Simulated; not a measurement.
Here is a crystal structure:

```
CELL_PARAMETERS angstrom
6.23900 0.00000 0.00000
0.00000 3.79600 0.00000
0.00000 0.00000 7.19600
ATOMIC_POSITIONS crystal
Eu 0.26000 0.25000 0.38730
Eu 0.24000 0.75000 0.88730
Eu 0.76000 0.25000 0.11270
Eu 0.74000 0.75000 0.61270
H 0.02840 0.25000 0.67850
H 0.47160 0.75000 0.17850
H 0.52840 0.25000 0.82150
H 0.97160 0.75000 0.32150
H 0.14440 0.25000 0.07210
H 0.35560 0.75000 0.57210
H 0.64440 0.25000 0.42790
H 0.85560 0.75000 0.92790
```

### Give a crystallographic description of this input.

The structure is one of EuH₂. The structure has Pnma (No. 62) symmetry and a primitive orthorhombic lattice. Cell content 4 Eu, 8 H; Z = 4. About every Eu there are nine H at 2.38 to 2.76 Å. H takes two kinds of site: 4c with five Eu at 2.55 to 2.76 Å; 4c with four Eu in a distorted tetrahedral arrangement at 2.38 to 2.42 Å. The bonds build a three-dimensional framework.

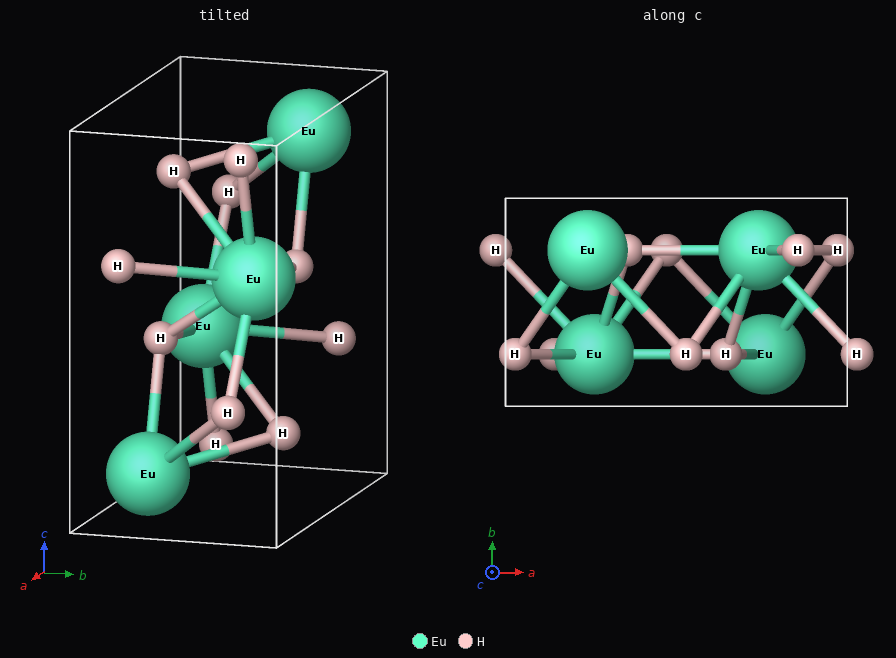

Ball-and-stick drawing of the structure, looking slightly off an axis and along the c axis. The edges of the conventional unit cell are marked.

Source of the structure: a structure as deposited in the Crystallography Open Database. Earlier steps of the study may have refined or changed the cell and positions. It was set up as input for a calculation with the program.

Timing: the run behind this (12 atoms in its input) lasted 68 s of wall time on 2 threads of Intel Xeon 6975P-C (Granite Rapids), with a peak memory of 0.94 GiB. Command: `dft run input.yaml --threads 2 --pin off --max-ram 5120MiB --backend cpu --events-out ev --progress --plain --runs-dir out`. The host was shared, so the time is rough. The program was a development build.
